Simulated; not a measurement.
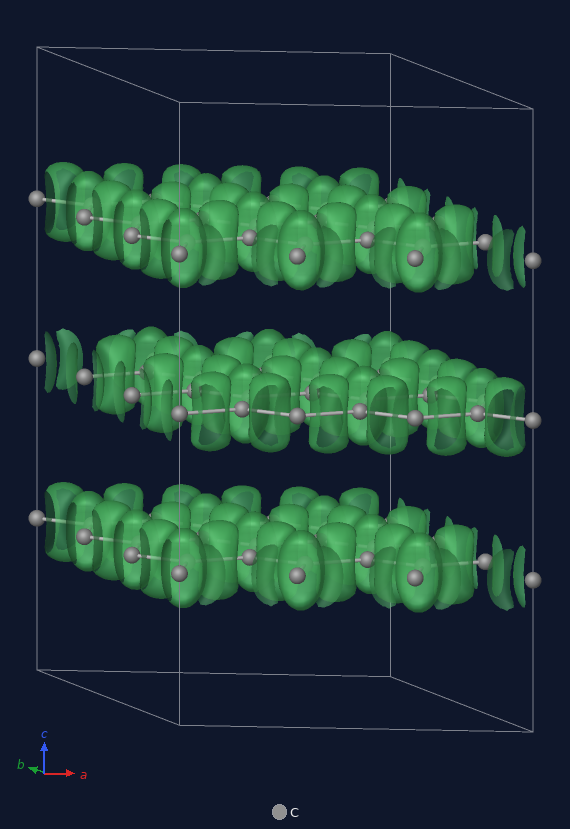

Figure 1: C (slab). Isosurface of the ELF at 0.7 (green), seen slightly off an axis. Core shells and regions of very low density are left out. Sticks mark near contacts.

Level of theory: DFT PBE+D3(BJ), scalar-relativistic, plane waves, PAW.

Describe the localisation domains.

Answer. The surface consists of nine regions between bonded C–C atoms (shared pairs), counted in one cell of 6 atoms. Counts are for one cell; the picture repeats the cell along the surface. Profiles from the grid: C–C (1.42 Å): the ELF peaks at about 0.95 between the atoms (localised, covalent bonding).

Time and hardware: the PBE+D3(BJ) single point behind this took 34 s (wall time) on one thread of Intel Xeon at 2.5 GHz (Skylake/Cascade Lake). Shared host; development build.
